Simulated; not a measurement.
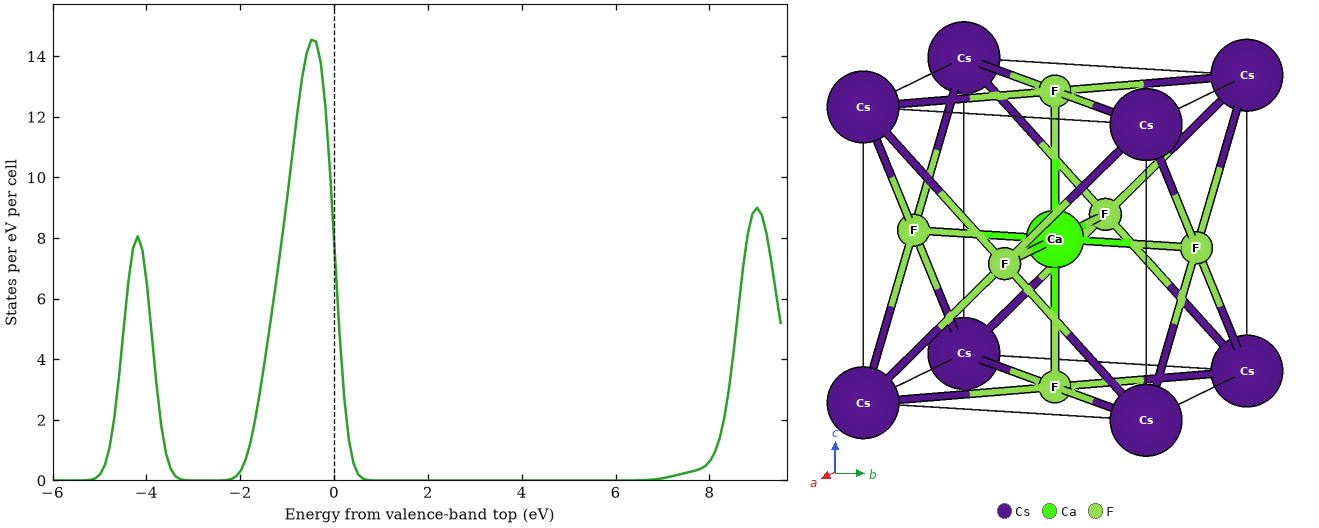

Density of states, beside the structure. Energies are counted from the top of the valence band. The DOS curve is built from the levels of the k mesh with Gaussians 0.55 eV wide, which also blur the band edges; ripples of that width can come from the mesh.

System: cubic perovskite-type CsCaF3, space group Pm-3m, 5 atoms in the cell; cubic a = 4.521 Å.

LDA, all-electron LAPW, no spin polarisation, no spin-orbit coupling, 6×6×6 k mesh.

Question: Is there a gap at the Fermi level, and how wide?

Answer: There is a gap; over the k points computed it is 6.82 eV.

Question: Where is the tallest peak of the filled states in the window?

Answer: Within the window shown, the tallest peak of the filled states lies 0.5 eV under the valence-band top, at about 15 states per eV and cell.

LDA, GGA and most meta-GGA functionals understate gaps. The cell is at −4 GPa in this functional. The cell comes from a database of computed structures, and whether it is the stable form of this composition wasn't checked.

Run time: the LDA band structure behind this (5 atoms in its input) took 8.6 s (wall time) on 4 threads of Intel Xeon Platinum 8259CL (Skylake/Cascade Lake). The host was shared with other jobs. The program was a development build.
